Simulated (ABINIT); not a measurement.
Dielectric calculation of ZnO (part 2 of 3)

ZnO (P6₃mc, 4 atoms in the cell); Kohn-Sham DFT of a periodic cell, PBE, PseudoDojo NC SR PBE v0.4.1 standard, no spin polarisation (ABINIT 10.8.3); cutoff 1034.03 eV, 6×6×4 k-mesh, fixed occupations. The structure derives from an entry of the Crystallography Open Database.

Geometry of the input (Å; fractional positions):
```
3.2493  0.0000  0.0000
-1.6247  2.8140  0.0000
0.0000  0.0000  5.2057
Zn 0.6667  0.3333  0.0000
Zn 0.3333  0.6667  0.5000
O  0.3333  0.6667  0.8790
O  0.6667  0.3333  0.3790
```

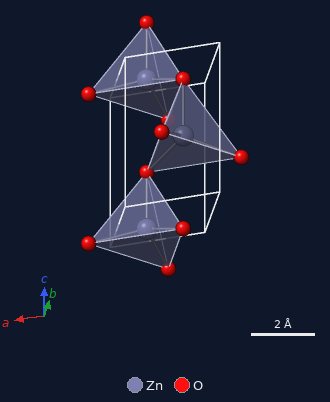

Figure 1. The structure (polyhedral view of the cell of the calculation, seen at an oblique angle; polyhedra are completed across the faces of the cell).

Log, continued
```
--- !ResultsGS
iteration_state: {dtset: 1, }
comment   : Summary of ground state results
lattice_vectors:
- [  6.1403022,   0.0000000,   0.0000000, ]
- [ -3.0701511,   5.3176577,   0.0000000, ]
- [  0.0000000,   0.0000000,   9.8373643, ]
lattice_lengths: [   6.14030,    6.14030,    9.83736, ]
lattice_angles: [ 90.000,  90.000, 120.000, ] # degrees, (23, 13, 12)
lattice_volume:   3.2120987E+02
convergence: {deltae: -1.688E-11, res2:  2.557E-18, residm:  2.296E-16, diffor: null, }
etotal    :  -4.51209853E+02
entropy   :   0.00000000E+00
fermie    :   1.50106540E-01
cartesian_stress_tensor: # hartree/bohr^3
- [ -9.66185928E-05,  -3.10692891E-13,   0.00000000E+00, ]
- [ -3.10692891E-13,  -9.66185929E-05,   0.00000000E+00, ]
- [  0.00000000E+00,   0.00000000E+00,  -1.51783501E-04, ]
pressure_GPa:   3.3836E+00
xred      :
- [  6.6667E-01,   3.3333E-01,   0.0000E+00, Zn]
- [  3.3333E-01,   6.6667E-01,   5.0000E-01, Zn]
- [  3.3333E-01,   6.6667E-01,   8.7901E-01,  O]
- [  6.6667E-01,   3.3333E-01,   3.7901E-01,  O]
cartesian_forces: # hartree/bohr
- [ -0.00000000E+00,  -8.10174817E-28,  -1.35387497E-03, ]
- [ -0.00000000E+00,  -8.10174817E-28,  -1.35387497E-03, ]
- [ -7.01631973E-28,   1.21526223E-27,   1.35387497E-03, ]
- [  7.01631973E-28,   4.05087408E-28,   1.35387497E-03, ]
force_length_stats: {min:   1.35387497E-03, max:   1.35387497E-03, mean:   1.35387497E-03, }
...

 Integrated electronic density in atomic spheres:
 ------------------------------------------------
 Atom  Sphere_radius  Integrated_density
    1        2.00000         18.17143004
    2        2.00000         18.17143004
    3        2.00000          6.25185362
    4        2.00000          6.25185362
================================================================================

 ----iterations are completed or convergence reached----

 Mean square residual over all n,k,spin=   69.058E-20; max=  22.960E-17
 reduced coordinates (array xred) for    4 atoms
       0.666666666667      0.333333333333      0.000000000000
       0.333333333333      0.666666666667      0.500000000000
       0.333333333333      0.666666666667      0.879010000000
       0.666666666667      0.333333333333      0.379010000000
 rms dE/dt=  7.6899E-03; max dE/dt=  1.3175E-02; dE/dt below (all hartree)
    1       0.000000000000      0.000000000000      0.013174922805
    2       0.000000000000      0.000000000000      0.013174922805
    3       0.000000000000     -0.000000000000     -0.013462199867
    4      -0.000000000000     -0.000000000000     -0.013462199867

 cartesian coordinates (angstrom) at end:
    1      1.62465399891841     0.93799442361203     0.00000000000000
    2      0.00000000001764     1.87598884722406     2.60285449823433
    3      0.00000000001764     1.87598884722406     4.57587026498591
    4      1.62465399891841     0.93799442361203     1.97301576675158

 cartesian forces (hartree/bohr) at end:
    1     -0.00000000000000    -0.00000000000000    -0.00135387497478
    2     -0.00000000000000    -0.00000000000000    -0.00135387497478
    3     -0.00000000000000     0.00000000000000     0.00135387497478
    4      0.00000000000000     0.00000000000000     0.00135387497478
 frms,max,avg= 7.8166008E-04 1.3538750E-03   0.000E+00  0.000E+00  1.460E-05 h/b

 cartesian forces (eV/Angstrom) at end:
    1     -0.00000000000000    -0.00000000000000    -0.06961905035490
    2     -0.00000000000000    -0.00000000000000    -0.06961905035490
    3     -0.00000000000000     0.00000000000000     0.06961905035490
    4      0.00000000000000     0.00000000000000     0.06961905035490
 frms,max,avg= 4.0194577E-02 6.9619050E-02   0.000E+00  0.000E+00  7.508E-04 e/A
 length scales=  6.140302214600  6.140302214500  9.837364294500 bohr
              =  3.249307997819  3.249307997766  5.205708996469 angstroms
 Fermi (or HOMO) energy (hartree) =   0.15011   Average Vxc (hartree)=  -0.41238
 Eigenvalues (hartree) for nkpt=  14  k points:
 kpt#   1, nband= 26, wtk=  0.01389, kpt=  0.0000  0.0000  0.1250 (reduced coord)
  -4.38558   -4.38557   -2.70198   -2.70187   -2.70184   -2.70184   -2.70182   -2.70182
  -0.50880   -0.48391   -0.05826   -0.05826   -0.05802   -0.05633   -0.05166   -0.05166
  -0.01617   -0.01617   -0.00895   -0.00895    0.00860    0.12284    0.12284    0.13549
   0.15011    0.15011
 prteigrs : prtvol=0 or 1, do not print more k-points.

--- !EnergyTerms
iteration_state     : {dtset: 1, }
comment             : Components of total free energy in Hartree
kinetic             :  2.07620786108622E+02
hartree             :  1.63219984826590E+02
xc                  : -5.34087672183207E+01
Ewald energy        : -2.53713067355265E+02
psp_core            :  1.06448103741752E+01
local_psp           : -4.23740589326337E+02
non_local_psp       : -1.01833009953372E+02
total_energy        : -4.51209852543908E+02
total_energy_eV     : -1.22780455755644E+04
band_energy         : -5.16610941662825E+01
...

 Cartesian components of stress tensor (hartree/bohr^3)
  sigma(1 1)= -9.66185928E-05  sigma(3 2)=  0.00000000E+00
  sigma(2 2)= -9.66185929E-05  sigma(3 1)=  0.00000000E+00
  sigma(3 3)= -1.51783501E-04  sigma(2 1)= -3.10692891E-13

-Cartesian components of stress tensor (GPa)         [Pressure=  3.3836E+00 GPa]
- sigma(1 1)= -2.84261714E+00  sigma(3 2)=  0.00000000E+00
- sigma(2 2)= -2.84261715E+00  sigma(3 1)=  0.00000000E+00
- sigma(3 3)= -4.46562476E+00  sigma(2 1)= -9.14090044E-09

================================================================================
== DATASET  2 ==================================================================

--- !DatasetInfo
iteration_state: {dtset: 2, }
dimensions: {natom: 4, nkpt: 72, mband: 26, nsppol: 1, nspinor: 1, nspden: 1, mpw: 3627, }
cutoff_energies: {ecut:  38.0, pawecutdg:  -1.0, }
electrons: {nelect:   5.20000000E+01, charge:   0.00000000E+00, occopt:   1.00000000E+00, tsmear:   1.00000000E-02, }
meta: {optdriver: 1, rfelfd: 2, }
...

 mkfilename : getwfk/=0, take file _WFK from output of DATASET   1.

 Exchange-correlation functional for the present dataset will be:
  GGA: Perdew-Burke-Ernzerhof functional - ixc=11
  J.P.Perdew, K.Burke, M.Ernzerhof, PRL 77, 3865 (1996)

 Real(R)+Recip(G) space primitive vectors, cartesian coordinates (Bohr,Bohr^-1):
 R(1)=  6.1403022  0.0000000  0.0000000  G(1)=  0.1628584  0.0940264  0.0000000
 R(2)= -3.0701511  5.3176577  0.0000000  G(2)=  0.0000000  0.1880527  0.0000000
 R(3)=  0.0000000  0.0000000  9.8373643  G(3)=  0.0000000  0.0000000  0.1016532
 Unit cell volume ucvol=  3.2120987E+02 bohr^3
 Angles (23,13,12)=  9.00000000E+01  9.00000000E+01  1.20000000E+02 degrees
 setup1 : take into account q-point for computing boxcut.

 getcut: wavevector=  0.0000  0.0000  0.0000  ngfft=  36  36  60
         ecut(hartree)=     38.000   => boxcut(ratio)=   2.11279
--------------------------------------------------------------------------------

 ==>  initialize data related to q vector <==

 The list of irreducible perturbations for this q vector is:
    1)    idir= 1    ipert=   5
    2)    idir= 2    ipert=   5
    3)    idir= 3    ipert=   5

================================================================================

--------------------------------------------------------------------------------
 Perturbation wavevector (in red.coord.)   0.000000  0.000000  0.000000
 Perturbation : derivative vs k along direction   1
 The set of symmetries contains only one element for this perturbation.
 symkpt : not enough symmetry to change the number of k points.

--------------------------------------------------------------------------------

--------------------------------------------------------------------------------

 Initialisation of the first-order wave-functions :
  ireadwf=   0

--- !BeginCycle
iteration_state: {dtset: 2, }
solver: {iscf: -3, nstep: 80, nline: 4, wfoptalg: 0, }
tolerances: {tolwfr: 1.00E-18, }
...

     iter   2DEtotal(Ha)        deltaE(Ha) residm    vres2
-ETOT  1  -86.851853039422     -8.685E+01 2.865E-01 0.000E+00
 ETOT  2  -87.465701519207     -6.138E-01 3.394E-01 0.000E+00
 ETOT  3  -87.506576900488     -4.088E-02 4.422E-02 0.000E+00
 ETOT  4  -87.514189812321     -7.613E-03 4.936E-02 0.000E+00
 ETOT  5  -87.516374663963     -2.185E-03 5.576E-03 0.000E+00
 ETOT  6  -87.517102073989     -7.274E-04 6.601E-03 0.000E+00
 ETOT  7  -87.517360733014     -2.587E-04 7.671E-04 0.000E+00
 ETOT  8  -87.517455008580     -9.428E-05 9.018E-04 0.000E+00
 ETOT  9  -87.517489848083     -3.484E-05 1.073E-04 0.000E+00
 ETOT 10  -87.517502796662     -1.295E-05 1.249E-04 0.000E+00
 ETOT 11  -87.517507629797     -4.833E-06 1.508E-05 0.000E+00
 ETOT 12  -87.517509436765     -1.807E-06 1.743E-05 0.000E+00
 ETOT 13  -87.517510113691     -6.769E-07 2.129E-06 0.000E+00
 ETOT 14  -87.517510367410     -2.537E-07 2.450E-06 0.000E+00
 ETOT 15  -87.517510462636     -9.523E-08 3.014E-07 0.000E+00
 ETOT 16  -87.517510498380     -3.574E-08 3.459E-07 0.000E+00
 ETOT 17  -87.517510511813     -1.343E-08 4.280E-08 0.000E+00
 ETOT 18  -87.517510516862     -5.048E-09 4.906E-08 0.000E+00
 ETOT 19  -87.517510518761     -1.899E-09 6.093E-09 0.000E+00
 ETOT 20  -87.517510519475     -7.145E-10 6.982E-09 0.000E+00
 ETOT 21  -87.517510519745     -2.691E-10 8.695E-10 0.000E+00
 ETOT 22  -87.517510519846     -1.014E-10 9.972E-10 0.000E+00
 ETOT 23  -87.517510519884     -3.823E-11 1.244E-10 0.000E+00
 ETOT 24  -87.517510519899     -1.448E-11 1.429E-10 0.000E+00
 ETOT 25  -87.517510519904     -5.429E-12 1.782E-11 0.000E+00
 ETOT 26  -87.517510519906     -2.046E-12 2.052E-11 0.000E+00
 ETOT 27  -87.517510519907     -7.248E-13 2.559E-12 0.000E+00
 ETOT 28  -87.517510519907     -2.984E-13 2.956E-12 0.000E+00
 ETOT 29  -87.517510519907     -1.279E-13 3.683E-13 0.000E+00
 ETOT 30  -87.517510519907     -9.948E-14 4.268E-13 0.000E+00
 ETOT 31  -87.517510519907     -2.842E-14 5.309E-14 0.000E+00
 ETOT 32  -87.517510519907      5.684E-14 6.177E-14 0.000E+00
 ETOT 33  -87.517510519907     -7.105E-14 7.669E-15 0.000E+00
 ETOT 34  -87.517510519907      8.527E-14 8.957E-15 0.000E+00
 ETOT 35  -87.517510519907     -7.105E-14 1.110E-15 0.000E+00
 ETOT 36  -87.517510519907      0.000E+00 1.302E-15 0.000E+00
 ETOT 37  -87.517510519907      2.842E-14 1.611E-16 0.000E+00
 ETOT 38  -87.517510519907      2.842E-14 1.896E-16 0.000E+00
 ETOT 39  -87.517510519907      0.000E+00 2.344E-17 0.000E+00
 ETOT 40  -87.517510519907      0.000E+00 2.765E-17 0.000E+00
 ETOT 41  -87.517510519907     -5.684E-14 3.416E-18 0.000E+00
 ETOT 42  -87.517510519907      1.421E-14 4.041E-18 0.000E+00
 ETOT 43  -87.517510519907      2.842E-14 9.997E-19 0.000E+00

 At SCF step   43   max residual=  1.00E-18 < tolwfr=  1.00E-18 =>converged.
================================================================================

 ----iterations are completed or convergence reached----

 Mean square residual over all n,k,spin=   52.212E-20; max=  99.969E-20
 dfpt_looppert : ek2=    1.4519521993E+02
          f-sum rule ratio=    1.0009053812E+00
 Expectation of eigenvalue derivatives (hartree) for nkpt=  72  k points:
  (in case of degenerate eigenvalues, averaged derivative)
 kpt#   1, nband= 26, wtk=  0.01389, kpt=  0.0000  0.0000  0.1250 (reduced coord)
  -0.00000    0.00000   -0.00000    0.00000    0.00000    0.00000   -0.00000   -0.00000
   0.00000    0.00000   -0.00000   -0.00000    0.00000    0.00000   -0.00000   -0.00000
   0.00000    0.00000   -0.00000   -0.00000   -0.00000    0.00000    0.00000    0.00000
  -0.00000   -0.00000
 prteigrs : prtvol=0 or 1, do not print more k-points.

 2DEtotal=   -0.8751751052E+02 Ha. Also 2DEtotal=   -0.238147278204E+04 eV
    (  non-var. 2DEtotal :   -8.7517510515E+01 Ha)

--------------------------------------------------------------------------------
 Perturbation wavevector (in red.coord.)   0.000000  0.000000  0.000000
 Perturbation : derivative vs k along direction   2
 The set of symmetries contains only one element for this perturbation.
 symkpt : not enough symmetry to change the number of k points.

--------------------------------------------------------------------------------

--------------------------------------------------------------------------------

 Initialisation of the first-order wave-functions :
  ireadwf=   0

--- !BeginCycle
iteration_state: {dtset: 2, }
solver: {iscf: -3, nstep: 80, nline: 4, wfoptalg: 0, }
tolerances: {tolwfr: 1.00E-18, }
...
```

The ABINIT run behind this (4 atoms in its input) took 39 min (wall time) on one thread of Arm Neoverse V1. The host was shared, so the time is rough.
